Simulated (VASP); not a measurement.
Geometry relaxation of Si (part 2 of 3)

Continued. System: Si (4 atoms in the cell). Method: Kohn-Sham DFT of a periodic cell, LDA, VASP PAW LDA potentials, recommended, no spin polarisation (VASP 6.6.1); cutoff 600 eV, 12×12×6 k-mesh, Gaussian smearing of 0.02 eV. The structure derives from a Materials Project entry.

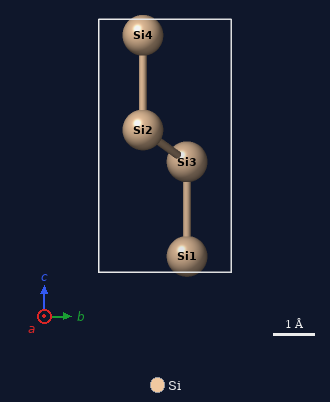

Figure 1. The geometry at step 3 of the log (ball-and-stick view of the cell of the calculation, along the a axis; atoms are numbered from 1 in the order of the input).

Parts of OUTCAR, continued:
```
 -----------------------------------------------------------------------------
  energy-cutoff  :      600.00
  volume of cell :       77.62
      direct lattice vectors                 reciprocal lattice vectors
     3.783951713  0.000000000  0.000000000     0.264273985  0.152578657  0.000000000
    -1.891975856  3.276998310 -0.000000000     0.000000000  0.305157313  0.000000000
     0.000000000  0.000000000  6.259364207     0.000000000  0.000000000  0.159760635

 POSITION                                       TOTAL-FORCE (eV/Angst)
 -----------------------------------------------------------------------------------
     -0.00000      2.18467      0.39380        -0.000000      0.000000      0.028128
      1.89198      1.09233      3.52348         0.000000      0.000000      0.028128
     -0.00000      2.18467      2.73588        -0.000000      0.000000     -0.028128
      1.89198      1.09233      5.86557         0.000000     -0.000000     -0.028128
 -----------------------------------------------------------------------------------
    total drift:                               -0.000001      0.000001     -0.000000

  FREE ENERGIE OF THE ION-ELECTRON SYSTEM (eV)
  ---------------------------------------------------
  free  energy   TOTEN  =       -23.7954545753 eV

  energy  without entropy=      -23.7954545753  energy(sigma->0) =      -23.79545458

--------------------------------------- Ionic step        3  -------------------------------------------

 number of electron      16.0000000 magnetization

------------------------ aborting loop because EDIFF is reached ----------------------------------------

  FORCE on cell =-STRESS in cart. coord.  units (eV):
  Direction    XX          YY          ZZ          XY          YZ          ZX
  --------------------------------------------------------------------------------------
  -------------------------------------------------------------------------------------
  Total       -0.0036737     -0.0036737      0.0016929      0.0000000     -0.0000000      0.0000000
  in kB       -0.0747078     -0.0747078      0.0344278      0.0000000     -0.0000000      0.0000000
  external PRESSURE =      -0.0383293 kB  Pullay stress =       0.0000000 kB

 VOLUME and BASIS-vectors are now :
 -----------------------------------------------------------------------------
  energy-cutoff  :      600.00
  volume of cell :       78.78
      direct lattice vectors                 reciprocal lattice vectors
     3.803269250  0.000000000  0.000000000     0.262931687  0.151803680  0.000000000
    -1.901634625  3.293727787 -0.000000000     0.000000000  0.303607361  0.000000000
     0.000000000  0.000000000  6.289241496     0.000000000  0.000000000  0.159001686

 POSITION                                       TOTAL-FORCE (eV/Angst)
 -----------------------------------------------------------------------------------
     -0.00000      2.19582      0.39593         0.000000     -0.000000      0.010736
      1.90163      1.09791      3.54055        -0.000000      0.000000      0.010736
     -0.00000      2.19582      2.74869         0.000000     -0.000000     -0.010736
      1.90163      1.09791      5.89331        -0.000000      0.000000     -0.010736
 -----------------------------------------------------------------------------------
    total drift:                               -0.000001      0.000001     -0.000000

  FREE ENERGIE OF THE ION-ELECTRON SYSTEM (eV)
  ---------------------------------------------------
  free  energy   TOTEN  =       -23.8008312190 eV

  energy  without entropy=      -23.8008312190  energy(sigma->0) =      -23.80083122

--------------------------------------- Ionic step        4  -------------------------------------------

 number of electron      16.0000000 magnetization

------------------------ aborting loop because EDIFF is reached ----------------------------------------

  FORCE on cell =-STRESS in cart. coord.  units (eV):
  Direction    XX          YY          ZZ          XY          YZ          ZX
  --------------------------------------------------------------------------------------
  -------------------------------------------------------------------------------------
  Total        0.0174360      0.0174360      0.0214063      0.0000000      0.0000000     -0.0000000
  in kB        0.3547339      0.3547339      0.4355091      0.0000000      0.0000000     -0.0000000
  external PRESSURE =       0.3816590 kB  Pullay stress =       0.0000000 kB

 VOLUME and BASIS-vectors are now :
 -----------------------------------------------------------------------------
  energy-cutoff  :      600.00
  volume of cell :       78.75
      direct lattice vectors                 reciprocal lattice vectors
     3.802708285  0.000000000  0.000000000     0.262970474  0.151826074  0.000000000
    -1.901354143  3.293241978 -0.000000000     0.000000000  0.303652148  0.000000000
     0.000000000  0.000000000  6.288373886     0.000000000  0.000000000  0.159023623

 POSITION                                       TOTAL-FORCE (eV/Angst)
 -----------------------------------------------------------------------------------
     -0.00000      2.19549      0.39586         0.000000      0.000000      0.011241
      1.90135      1.09775      3.54005        -0.000000     -0.000000      0.011241
     -0.00000      2.19549      2.74832         0.000000     -0.000000     -0.011241
      1.90135      1.09775      5.89251        -0.000000     -0.000000     -0.011241
 -----------------------------------------------------------------------------------
    total drift:                               -0.000001      0.000001     -0.000000

  FREE ENERGIE OF THE ION-ELECTRON SYSTEM (eV)
  ---------------------------------------------------
  free  energy   TOTEN  =       -23.8008272304 eV

  energy  without entropy=      -23.8008272304  energy(sigma->0) =      -23.80082723

--------------------------------------- Ionic step        5  -------------------------------------------

 number of electron      16.0000000 magnetization

------------------------ aborting loop because EDIFF is reached ----------------------------------------

  FORCE on cell =-STRESS in cart. coord.  units (eV):
  Direction    XX          YY          ZZ          XY          YZ          ZX
  --------------------------------------------------------------------------------------
  -------------------------------------------------------------------------------------
  Total       -0.0228073     -0.0228073      0.0090990      0.0000000     -0.0000000      0.0000000
  in kB       -0.4637223     -0.4637223      0.1850020      0.0000000     -0.0000000      0.0000000
  external PRESSURE =      -0.2474809 kB  Pullay stress =       0.0000000 kB

 VOLUME and BASIS-vectors are now :
 -----------------------------------------------------------------------------
  energy-cutoff  :      600.00
  volume of cell :       78.80
      direct lattice vectors                 reciprocal lattice vectors
     3.803444623  0.000000000 -0.000000000     0.262919563  0.151796681  0.000000000
    -1.901722312  3.293879665 -0.000000000     0.000000000  0.303593362  0.000000000
     0.000000000  0.000000000  6.289868803     0.000000000  0.000000000  0.158985828

 POSITION                                       TOTAL-FORCE (eV/Angst)
 -----------------------------------------------------------------------------------
     -0.00000      2.19592      0.39646        -0.000000      0.000000     -0.001847
      1.90172      1.09796      3.54139        -0.000000     -0.000000     -0.001847
     -0.00000      2.19592      2.74848         0.000000      0.000000      0.001847
      1.90172      1.09796      5.89341         0.000000     -0.000000      0.001847
 -----------------------------------------------------------------------------------
    total drift:                               -0.000001      0.000001     -0.000000

  FREE ENERGIE OF THE ION-ELECTRON SYSTEM (eV)
  ---------------------------------------------------
  free  energy   TOTEN  =       -23.8008391176 eV

  energy  without entropy=      -23.8008391176  energy(sigma->0) =      -23.80083912

--------------------------------------- Ionic step        6  -------------------------------------------

 number of electron      16.0000000 magnetization

------------------------ aborting loop because EDIFF is reached ----------------------------------------

  FORCE on cell =-STRESS in cart. coord.  units (eV):
  Direction    XX          YY          ZZ          XY          YZ          ZX
  --------------------------------------------------------------------------------------
  -------------------------------------------------------------------------------------
  Total       -0.0157751     -0.0157751      0.0094011      0.0000000     -0.0000000      0.0000000
  in kB       -0.3207889     -0.3207889      0.1911735      0.0000000     -0.0000000      0.0000000
  external PRESSURE =      -0.1501348 kB  Pullay stress =       0.0000000 kB

 VOLUME and BASIS-vectors are now :
 -----------------------------------------------------------------------------
  energy-cutoff  :      600.00
  volume of cell :       78.79
      direct lattice vectors                 reciprocal lattice vectors
     3.803273811  0.000000000 -0.000000000     0.262931372  0.151803498  0.000000000
    -1.901636906  3.293731738 -0.000000000     0.000000000  0.303606996  0.000000000
     0.000000000  0.000000000  6.289522019     0.000000000  0.000000000  0.158994594

 POSITION                                       TOTAL-FORCE (eV/Angst)
 -----------------------------------------------------------------------------------
     -0.00000      2.19582      0.39632         0.000000      0.000000      0.001338
      1.90164      1.09791      3.54108         0.000000     -0.000000      0.001338
     -0.00000      2.19582      2.74844        -0.000000      0.000000     -0.001338
      1.90164      1.09791      5.89320         0.000000     -0.000000     -0.001338
 -----------------------------------------------------------------------------------
    total drift:                               -0.000001      0.000001     -0.000000

  FREE ENERGIE OF THE ION-ELECTRON SYSTEM (eV)
  ---------------------------------------------------
  free  energy   TOTEN  =       -23.8008403874 eV

  energy  without entropy=      -23.8008403874  energy(sigma->0) =      -23.80084039

--------------------------------------- Ionic step        7  -------------------------------------------

 number of electron      16.0000000 magnetization

 Free energy of the ion-electron system (eV)
  ---------------------------------------------------
  ext. energy  EPLUGINS =         0.00000000
  ---------------------------------------------------
  free energy    TOTEN  =       -23.80084364 eV

  energy without entropy =      -23.80084364  energy(sigma->0) =      -23.80084364

 E-fermi :   6.2996     XC(G=0):  -9.6634     alpha+bet :-12.2875

 val. band max:        6.2023415968   @ k =   0.0000   0.0000   0.0000
 cond. band min:       6.4727457421   @ k =   0.5000   0.0000   0.0000
 fundamental gap:      0.2704041453
 Fermi energy:         6.2995771020

 k-point     1 :       0.0000    0.0000    0.0000
  band No.  band energies     occupation
      1      -6.1466      2.00000
      2      -3.8076      2.00000
      3      -1.1488      2.00000
      4       4.6587      2.00000
      5       4.6587      2.00000
      6       5.8336      2.00000
      7       6.2023      2.00000
      8       6.2023      2.00000
      9       7.1962      0.00000
     10       8.1531      0.00000
     11       8.1531      0.00000
     12       8.5024      0.00000

 k-point     2 :       0.0833    0.0000    0.0000
  band No.  band energies     occupation
      1      -6.0642      2.00000
      2      -3.7238      2.00000
      3      -1.1014      2.00000
      4       3.9502      2.00000
      5       4.4830      2.00000
      6       5.5789      2.00000
      7       5.7112      2.00000
      8       6.0464      2.00000
      9       7.6218      0.00000
     10       8.3229      0.00000
     11       8.4143      0.00000
     12       8.5813      0.00000

 k-point     3 :       0.1667   -0.0000    0.0000
  band No.  band energies     occupation
      1      -5.8189      2.00000
      2      -3.4739      2.00000
      3      -0.9853      2.00000
      4       2.7332      2.00000
      5       4.0957      2.00000
      6       4.3434      2.00000
      7       5.3422      2.00000
      8       5.6928      2.00000
      9       7.4619      0.00000
     10       8.8138      0.00000
     11       8.9670      0.00000
     12       9.4596      0.00000

 k-point     4 :       0.2500    0.0000    0.0000
  band No.  band energies     occupation
      1      -5.4183      2.00000
      2      -3.0643      2.00000
      3      -0.9232      2.00000
      4       1.6629      2.00000
      5       3.0188      2.00000
      6       3.6897      2.00000
      7       4.7600      2.00000
      8       5.3128      2.00000
      9       7.1315      0.00000
     10       9.1753      0.00000
     11       9.2063      0.00000
     12       9.3415      0.00000

 k-point     5 :       0.3333    0.0000    0.0000
  band No.  band energies     occupation
      1      -4.8821      2.00000
      2      -2.5119      2.00000
      3      -1.2235      2.00000
      4       1.1557      2.00000
      5       1.7683      2.00000
      6       3.3630      2.00000
      7       4.0674      2.00000
      8       5.0027      2.00000
      9       6.8055      0.00000
     10       8.8131      0.00000
     11       9.3193      0.00000
     12       9.3717      0.00000

 [... the levels of 18 k-points are left out ...]

 k-point    24 :       0.3333    0.0000    0.1667
  band No.  band energies     occupation
      1      -4.7931      2.00000
      2      -2.8958      2.00000
      3      -0.8826      2.00000
      4       1.4019      2.00000
      5       1.5003      2.00000
      6       3.4382      2.00000
      7       4.3028      2.00000
      8       4.8267      2.00000
      9       6.8062      0.00000
     10       8.1046      0.00000
     11       8.7068      0.00000
     12       9.7026      0.00000

 [... further k-points ...]

------------------------ aborting loop because EDIFF is reached ----------------------------------------

  FORCE on cell =-STRESS in cart. coord.  units (eV):
  Direction    XX          YY          ZZ          XY          YZ          ZX
  --------------------------------------------------------------------------------------
  -------------------------------------------------------------------------------------
  Total       -0.0039951     -0.0039951      0.0044029      0.0000000      0.0000000      0.0000000
  in kB       -0.0812483     -0.0812483      0.0895417      0.0000000      0.0000000      0.0000000
  external PRESSURE =      -0.0243183 kB  Pullay stress =       0.0000000 kB

 VOLUME and BASIS-vectors are now :
 -----------------------------------------------------------------------------
  energy-cutoff  :      600.00
  volume of cell :       78.78
      direct lattice vectors                 reciprocal lattice vectors
     3.802802821  0.000000000 -0.000000000     0.262963937  0.151822300  0.000000000
    -1.901401411  3.293323849 -0.000000000     0.000000000  0.303644599  0.000000000
     0.000000000 -0.000000000  6.290481968     0.000000000  0.000000000  0.158970331

 POSITION                                       TOTAL-FORCE (eV/Angst)
 -----------------------------------------------------------------------------------
     -0.00000      2.19555      0.39655         0.000000      0.000000     -0.000192
      1.90140      1.09777      3.54179        -0.000000      0.000000     -0.000192
     -0.00000      2.19555      2.74869         0.000000     -0.000000      0.000192
      1.90140      1.09777      5.89393        -0.000000     -0.000000      0.000192
 -----------------------------------------------------------------------------------
    total drift:                               -0.000001      0.000001     -0.000000

  FREE ENERGIE OF THE ION-ELECTRON SYSTEM (eV)
  ---------------------------------------------------
  free  energy   TOTEN  =       -23.8008436370 eV

  energy  without entropy=      -23.8008436370  energy(sigma->0) =      -23.80084364

 reached required accuracy - stopping structural energy minimisation
```

CONTCAR:
```
Si
   1.00000000000000
     3.8028028213193363    0.0000000000000000   -0.0000000000000000
    -1.9014014106596682    3.2933238485300200   -0.0000000000000000
     0.0000000000000000   -0.0000000000000000    6.2904819683059516
  Si
     4
Direct
     0.3333333300000021    0.6666666699999979    0.0630395843110977
     0.6666666699999979    0.3333333300000021    0.5630395843110976
     0.3333333300000021    0.6666666699999979    0.4369604156889023
     0.6666666699999979    0.3333333300000021    0.9369604156889024

  0.00000000E+00  0.00000000E+00  0.00000000E+00
  0.00000000E+00  0.00000000E+00  0.00000000E+00
  0.00000000E+00  0.00000000E+00  0.00000000E+00
  0.00000000E+00  0.00000000E+00  0.00000000E+00
```

Trajectory as extended XYZ (Å, eV, eV/Å), 7 frames, from step=0 to step=6:
```
4
Lattice="3.8313 0.0000 0.0000 -1.9157 3.3180 0.0000 0.0000 0.0000 6.3326" Properties=species:S:1:pos:R:3:forces:R:3 step=0 energy=-23.78988
Si    0.0000    2.2120    0.3990    0.0000   0.0000  -0.0126
Si    1.9157    1.1060    3.5653    0.0000   0.0000  -0.0126
Si    0.0000    2.2120    2.7673    0.0000   0.0000   0.0126
Si    1.9157    1.1060    5.9336    0.0000   0.0000   0.0126
4
Lattice="3.7840 0.0000 0.0000 -1.8920 3.2770 -0.0000 0.0000 0.0000 6.2594" Properties=species:S:1:pos:R:3:forces:R:3 step=1 energy=-23.79545
Si    0.0000    2.1847    0.3938    0.0000   0.0000   0.0281
Si    1.8920    1.0923    3.5235    0.0000   0.0000   0.0281
Si    0.0000    2.1847    2.7359    0.0000   0.0000  -0.0281
Si    1.8920    1.0923    5.8656    0.0000   0.0000  -0.0281
4
Lattice="3.8033 0.0000 0.0000 -1.9016 3.2937 -0.0000 0.0000 0.0000 6.2892" Properties=species:S:1:pos:R:3:forces:R:3 step=2 energy=-23.80083
Si    0.0000    2.1958    0.3959    0.0000   0.0000   0.0107
Si    1.9016    1.0979    3.5405    0.0000   0.0000   0.0107
Si    0.0000    2.1958    2.7487    0.0000   0.0000  -0.0107
Si    1.9016    1.0979    5.8933    0.0000   0.0000  -0.0107
4
Lattice="3.8027 0.0000 0.0000 -1.9014 3.2932 -0.0000 0.0000 0.0000 6.2884" Properties=species:S:1:pos:R:3:forces:R:3 step=3 energy=-23.80083
Si    0.0000    2.1955    0.3959    0.0000   0.0000   0.0112
Si    1.9014    1.0977    3.5401    0.0000   0.0000   0.0112
Si    0.0000    2.1955    2.7483    0.0000   0.0000  -0.0112
Si    1.9014    1.0977    5.8925    0.0000   0.0000  -0.0112
4
Lattice="3.8034 0.0000 -0.0000 -1.9017 3.2939 -0.0000 0.0000 0.0000 6.2899" Properties=species:S:1:pos:R:3:forces:R:3 step=4 energy=-23.80084
Si    0.0000    2.1959    0.3965    0.0000   0.0000  -0.0018
Si    1.9017    1.0980    3.5414    0.0000   0.0000  -0.0018
Si    0.0000    2.1959    2.7485    0.0000   0.0000   0.0018
Si    1.9017    1.0980    5.8934    0.0000   0.0000   0.0018
4
Lattice="3.8033 0.0000 -0.0000 -1.9016 3.2937 -0.0000 0.0000 0.0000 6.2895" Properties=species:S:1:pos:R:3:forces:R:3 step=5 energy=-23.80084
Si    0.0000    2.1958    0.3963    0.0000   0.0000   0.0013
Si    1.9016    1.0979    3.5411    0.0000   0.0000   0.0013
Si    0.0000    2.1958    2.7484    0.0000   0.0000  -0.0013
Si    1.9016    1.0979    5.8932    0.0000   0.0000  -0.0013
4
Lattice="3.8028 0.0000 -0.0000 -1.9014 3.2933 -0.0000 0.0000 -0.0000 6.2905" Properties=species:S:1:pos:R:3:forces:R:3 step=6 energy=-23.80084
Si    0.0000    2.1955    0.3965    0.0000   0.0000  -0.0002
Si    1.9014    1.0978    3.5418    0.0000   0.0000  -0.0002
Si    0.0000    2.1955    2.7487    0.0000   0.0000   0.0002
Si    1.9014    1.0978    5.8939    0.0000   0.0000   0.0002
```

The run was set up as follows.

INCAR:
```
SYSTEM = Si
PREC = Accurate
ENCUT = 600
EDIFF = 1E-6
ISMEAR = 0
SIGMA = 0.02
LREAL = .FALSE.
LASPH = .TRUE.
NELM = 100
ALGO = Normal
ISIF = 3
LWAVE = .FALSE.
LCHARG = .FALSE.
GGA = CA
IBRION = 2
NSW = 100
EDIFFG = -0.002
```

KPOINTS:
```
regular mesh
0
G
  12 12 6
  0 0 0
```

POSCAR:
```
Si
1.0
    3.8313174600      0.0000000000      0.0000000000
   -1.9156587300      3.3180182500      0.0000000000
    0.0000000000      0.0000000000      6.3326220000
Si
4
Direct
    0.3333333300      0.6666666700      0.0630095000
    0.6666666700      0.3333333300      0.5630095000
    0.3333333300      0.6666666700      0.4369905000
    0.6666666700      0.3333333300      0.9369905000
```

Command:
```bash
cat potpaw_LDA.64/Si/POTCAR > POTCAR
mpirun -np 1 vasp_std > vasp.out
```

The LDA cell relaxation behind this (4 atoms in its input) took 1.7 min of wall time on one MPI rank of Intel Xeon Platinum 8488C (Sapphire Rapids). The host was shared, so the time is rough.
